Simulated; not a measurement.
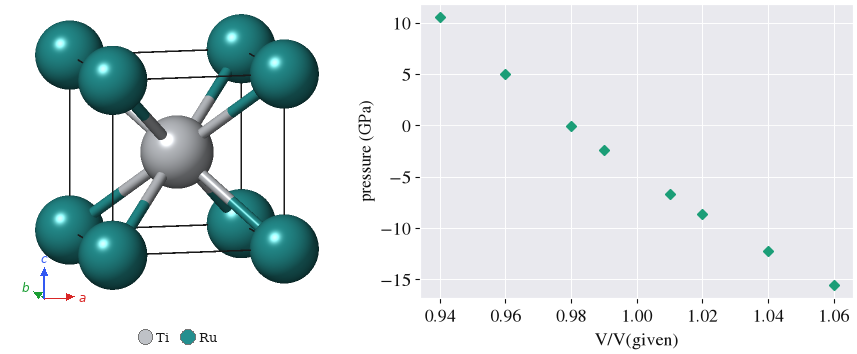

The plot gives the computed pressure against V/V(given) for TiRu, space group Pm-3m (No. 221). The conventional cell is drawn beside the plot.

Cell as given: a = 3.067 Å, b = 3.067 Å, c = 3.067 Å, α = 90.00°, β = 90.00°, γ = 90.00°; 2 atoms.

Method: periodic Kohn-Sham DFT of a crystal at fixed atoms, scaled to the stated factor times the given cell; pressure positive in compression. Level: PBEsol.

method frozen-core PAW; relativity scalar; k mesh 12×12×12; occupations Fermi–Dirac; smearing width 0.05 eV; wave cutoff 420 eV; PAW set soft_2.

V(given) is 14.42 Å³/atom.

**How does the pressure vary with V/V(given)?**

It falls from 10.6 GPa at V/V(given) 0.94 to −15.6 GPa at 1.06, and changes sign near 0.98.

**What does the calculation give for the volume at zero pressure from a fit of the pressures?**

14.1 Å³/atom.

Limits of the calculation: PAW files made with PBE.

Run times: 8 timed runs behind this (inputs of 2 atoms) took 4.2 to 5.1 s of wall time each (median 4.7 s), on one thread of Arm Neoverse V2. The hosts were shared, and the program was a development build.
